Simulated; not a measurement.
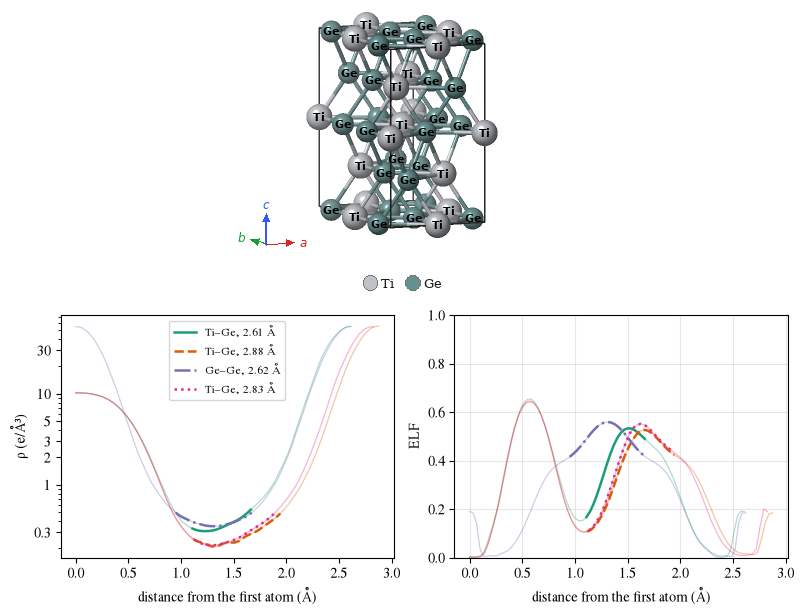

*TiGe$_{2}$. Valence charge density (pseudo) and ELF along straight lines between neighbouring atoms. Thin, pale parts lie inside the atomic spheres. The structure is drawn too.*

Space group Fddd; computed without spin polarisation.

The calculation used an electronic-structure code, DFT PBEsol, scalar-relativistic, plane waves, PAW.

The density is the valence pseudo-density of a PAW calculation; it isn't the true density close to the nuclei.

What can be read from the curves?

Ti–Ge (2.61 Å): ρ at the midpoint is about 0.32 e/Å³; the ELF is about 0.40 at the midpoint.
Ti–Ge (2.88 Å): ρ is about 0.23 e/Å³ halfway; the ELF is about 0.40 at the midpoint.
Ge–Ge (2.62 Å): the density is about 0.35 e/Å³ at the midpoint; the ELF reaches about 0.55 near the midpoint.
Ti–Ge (2.83 Å): ρ at the midpoint is about 0.23 e/Å³; the ELF is about 0.40 at the midpoint.

A run of the PBEsol single point behind this (6 atoms in its input) took 3.2 s on 4 threads of AMD EPYC 9R45 (Zen 5), with a peak memory of 0.86 GiB. The host was shared, and the program was a development build.
